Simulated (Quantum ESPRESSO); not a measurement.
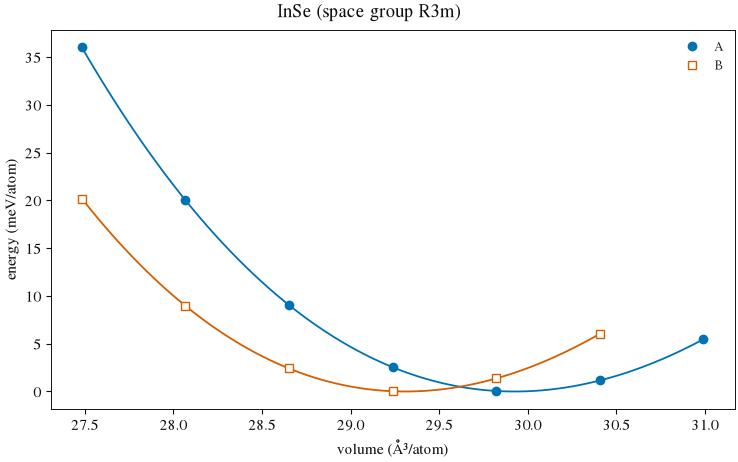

The picture above shows the energy against volume, with one curve for each functional, for InSe (space group R3m). The labels are replaced by letters. In alphabetical order the cases are: PBEsol; r2SCAN.

Method: plane-wave DFT, no spin polarisation; energies at scaled volumes of the given cell, shape and fractions fixed, counted from the fit's minimum, third-order Birch-Murnaghan fit (Quantum ESPRESSO 7.5). All runs: no spin polarisation.

- occupations: Fermi–Dirac
- smearing width: 0.05 eV

Q: Which letter stands for which functional?

A: A: r2SCAN; B: PBEsol.

Keep in mind: coarse k mesh (r2SCAN); potentials made for another functional (r2SCAN); the atomic fractions, and in a volume scan the shape, are frozen while scaling, which makes layered, chain and framework solids too stiff.

Run times: 11 of the runs behind this (Quantum ESPRESSO; inputs of 4 atoms) took 2.5 to 46 min of wall time each (median 7.5 min), on 2 to 4 MPI ranks of Arm Neoverse V1 or Intel Xeon 6975P-C (Granite Rapids). The hosts were shared, so the times are rough.
